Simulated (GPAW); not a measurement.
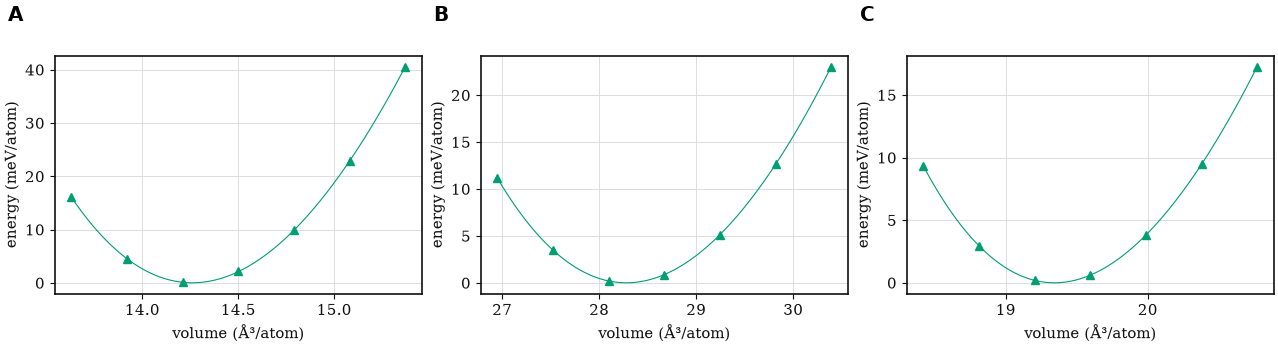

Each panel shows the energy against volume for one of these solids: Ga, Cmce (No. 64); PbSe, Fm-3m (No. 225); YN, Fm-3m (No. 225).

Method: PAW DFT in plane waves, on a grid or in atomic orbitals, no spin polarisation; energies at scaled volumes of the given cell, shape and fractions fixed, counted from the fit's minimum, third-order Birch-Murnaghan fit (GPAW 26.7.0). Level: PBEsol.

Q: Which panel belongs to which solid?

A: A is YN (energy from 0.08 meV/atom to 40.59 meV/atom, V0 14.26 Å³/atom, B0 171 GPa); B is PbSe (energy from 0.19 meV/atom to 23.04 meV/atom, V0 28.28 Å³/atom, B0 52.8 GPa); C is Ga (energy from 0.19 meV/atom to 17.26 meV/atom, V0 19.34 Å³/atom, B0 61.1 GPa).

For Ga, limits of the calculation: the atomic fractions, and in a volume scan the shape, are frozen while scaling, which makes layered, chain and framework solids too stiff.

For PbSe, limits of the calculation: spin-orbit coupling left out, heavy elements.

Cost: 3 timed runs behind this (PBEsol equation of state; inputs of 2 to 4 atoms) took 2.1 to 3.3 min of wall time each, on one thread of various Arm Neoverse and Intel Xeon processors. The hosts were shared with other jobs.
